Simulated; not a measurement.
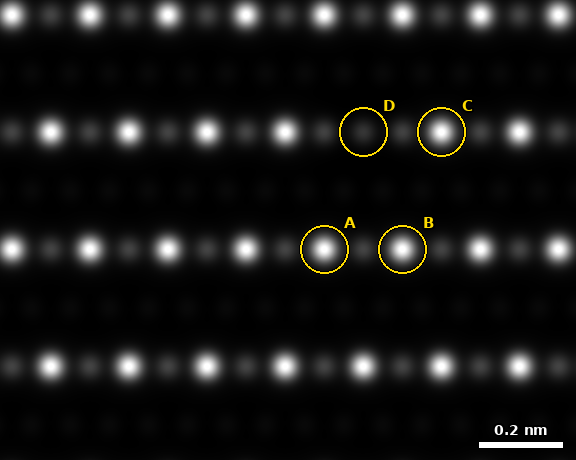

Z-contrast image of BaTiO3 (Pm-3m, No. 221) along [221]. Simulation: incoherent imaging, intensity Z^1.7 per atom, probe width 0.50 Å, thin sample. The probe carries 25 % of its weight in a tail 2.5 times as wide.

The sample is 1 repeat (12.1 Å) thick. One point defect was put into the perfect crystal, without relaxing the atoms around it. Brightness is counted from the darkest point of the image. Host structure: coordinates from a relaxation (final pressure about -1.9 GPa) with the program, DFT, PAW plane waves, r2scan+U.

Which ringed column holds the defect, and does it scatter more or less than its equals?

Answer. D; it scatters less. The column holds 1 atom (Ba) through the sample, and one Ba site holds Ti (an antisite), so its peak drops to about 20 % of that of its equals.

The run behind this (10 atoms in its input) took 51 s of wall time on 2 threads of Arm Neoverse V1, with a peak memory of 1 GiB. The host was shared, and the program was a development build.
